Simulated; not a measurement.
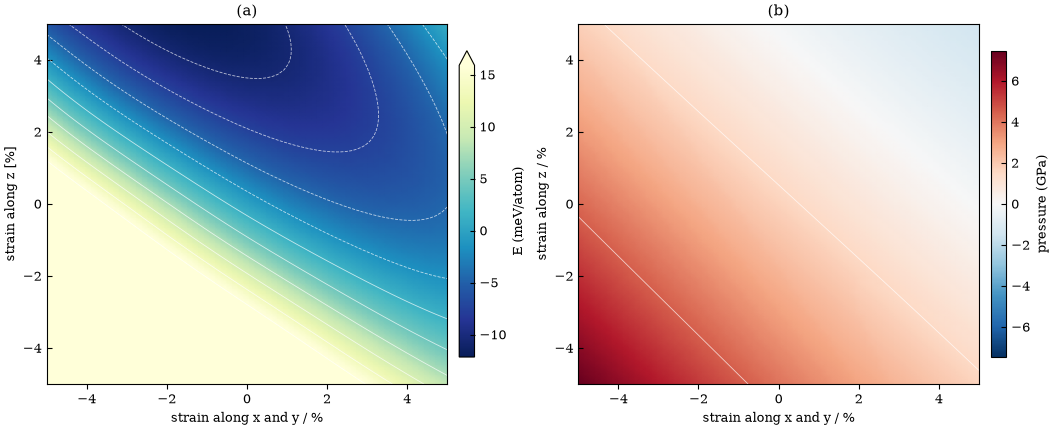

HBr (Cmc2_1, No. 36; 4 atoms in the cell). 
- The cell is strained homogeneously, by one strain along x and y and another along z, with fractional coordinates fixed (x along [1 0 0], z along [0 0 −1] of the conventional cell).
- The first coordinate is: strain along x and y; the second: strain along z.
- The grid has 5 × 5 points.
- All energies are given in meV/atom relative to the unstrained cell.
- The reference cell is the one listed in the database, not relaxed at this level.
- Level of theory: DFT LDA, scalar-relativistic, plane waves, PAW. Settings: cutoff 420 eV, k-mesh 6×6×4 in the order of the run's cell vectors, gaussian smearing 0.05 eV, no spin polarisation.

Panel (a) is the energy; panel (b) is the computed pressure, in GPa.

In the figure: a smooth colour map with a few white contour lines, one colour for all values above the top of the scale. Between grid points the surface is interpolated.

> How does the pressure vary over the map, and what is it at the lowest grid point?

It runs from −1.4 GPa at strain along x and y = 5.0 %, strain along z = 5.0 % to 7.5 GPa at strain along x and y = −5.0 %, strain along z = −5.0 %. At the lowest grid point, strain along x and y = 0.0 %, strain along z = 5.0 %, it is −0.1 GPa. That point lies on the edge of the scan.
